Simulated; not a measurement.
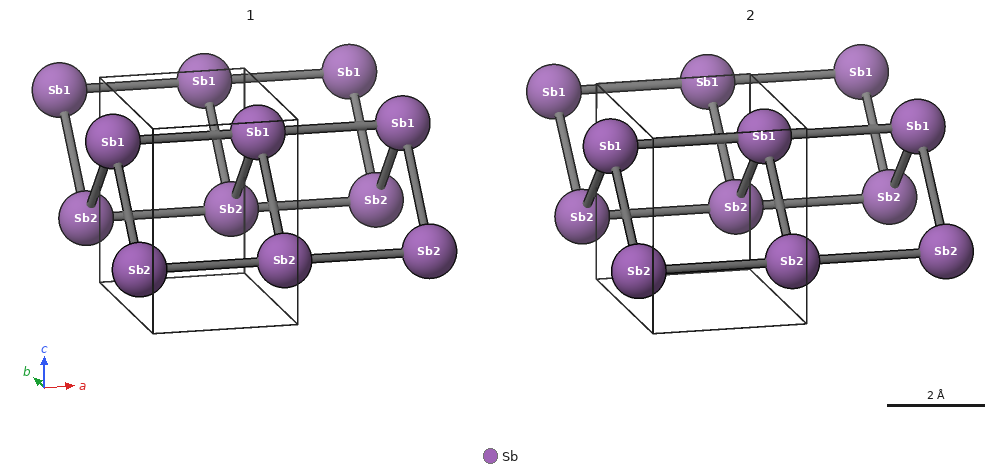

Two geometries of crystalline Sb: one is the relaxed structure, the other was perturbed away from it. Style: ball-and-stick. Shown: the cell of the calculation, repeated 2 × 2 × 1 with one cell outlined, slightly off an axis.

Level of theory: DFT PBE, scalar-relativistic, plane waves, PAW. Set-up: plane-wave cutoff 420 eV; k-point mesh 14 × 10 × 10; occupations gaussian; smearing width 0.1 eV; no spin polarisation.

Question: Which is the distorted one, and what does the distortion cost?

Answer: Structure 2 is the perturbed one. Biaxial strain in the a–b plane, +6.0 %, is applied. The c axis and the atoms are relaxed. Cell: a 3.110 → 3.297 Å (+6.0 %), b 4.396 → 4.660 Å (+6.0 %), c 4.395 → 4.195 Å (−4.6 %). Volume +7.2 %. No atom moves by more than 0.005 Å relative to the cell. Near-neighbour distances before and after: Sb–Sb 3.109 → 3.135 to 3.297 Å. The space group (tolerance 0.01 Å) goes from Pm-3m (No. 221) to Cmmm (No. 65). The energy rises by 57.2 meV per atom. The pressure goes from 0.0 to −3.1 GPa. The principal stresses (compression positive) are −2.8 GPa along b, −6.5 GPa along a, none along the third axis.

Wall time of the runs with 2 atoms in the input, where recorded: PBE single point, 25 s; PBE cell relaxation, 2.3 min. They ran on one thread (processor not recorded). Launch command: `dft run input.yaml --threads 1 --pin off --max-ram 1331MiB --backend cpu --events-out ev --progress --plain --runs-dir out`. This isn't a like-for-like benchmark. The program was a development build.
